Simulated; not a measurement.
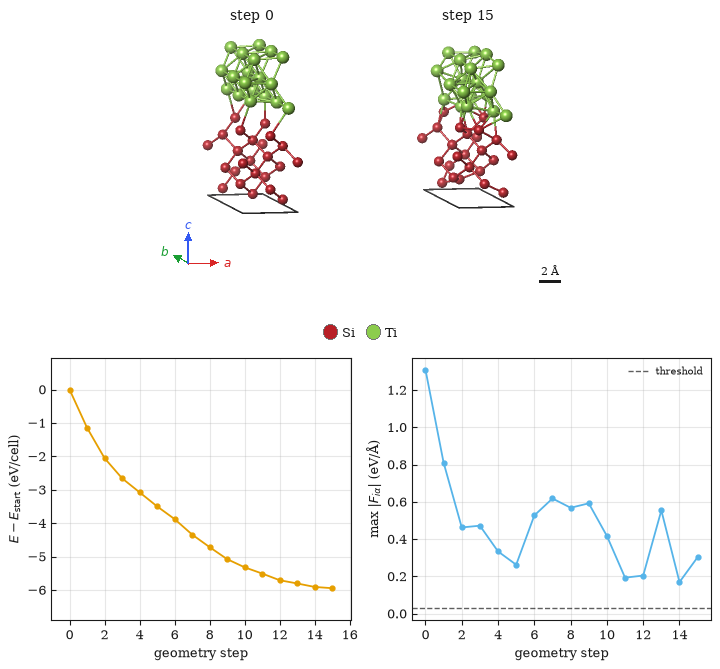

First and last geometry of a relaxation of an interface cell of composition TiSi, with the history of the run. A ball-and-stick model of the cell of the calculation, outlined in the plane, without the vacuum (origin shifted), seen slightly off an axis.

Case: film shifted by (0, 0) in the plane.

All numbers below come from an electronic-structure code, DFT PBE, scalar-relativistic, plane waves, PAW. Settings: plane-wave cutoff 420 eV; k-point mesh 7 × 5 × 1; occupations gaussian; smearing width 0.1 eV; no spin polarisation; dipole correction; atoms relaxed in a fixed cell; force threshold 0.03 eV/Å; at most 70 steps.

What do the curves and the structures tell?

The run was cut off at its time limit before the relaxation converged, so the last structure is only a point on the way. The atom that moves furthest relative to the layer's centre is a Si atom (1.85 Å at 47° to the normal (+c side)). Largest moves by element: Si 1.85 Å, Ti 1.31 Å. The lattice vectors keep their values. Near-neighbour distances that change, for instance: Si–Ti 4.731 → 2.870 Å, Si–Ti 4.571 → 2.930 Å, Si–Ti 4.400 → 2.860 Å, Si–Si 3.868 → 2.342 Å. New near contacts form: Si–Ti (3.74 → 2.61 Å), Si–Ti (4.01 → 2.72 Å), Si–Ti (4.14 → 2.65 Å), Si–Ti (4.73 → 2.87 Å). Near contacts open: Ti–Ti (2.98 → 4.28 Å). Among the angles between lasting bonds that change: Si–Si–Ti 106.0° → 72.0°, Si–Si–Si 109.5° → 78.4°, Si–Si–Si 109.5° → 78.8°. The energy falls by 5.946 eV per cell of the calculation in 15 geometry steps. The largest force component goes from 1.3 to 0.3 eV/Å. Cost: 85 min on 4 threads of Intel(R) Xeon(R) Processor @ 2.70GHz, with other jobs on the host, peak memory 6.2 GiB.

```csv
step,"E − E(0), meV/atom","largest force component, eV/Å"
0,0.00,1.3089
1,-31.82,0.8099
2,-57.07,0.4624
3,-73.80,0.4719
4,-85.46,0.3338
5,-97.15,0.2625
6,-107.72,0.5269
7,-120.58,0.6178
8,-131.04,0.5680
9,-141.02,0.5918
10,-147.82,0.4165
11,-152.99,0.1930
12,-158.55,0.2044
13,-161.24,0.5538
14,-164.14,0.1693
15,-165.17,0.3029
```
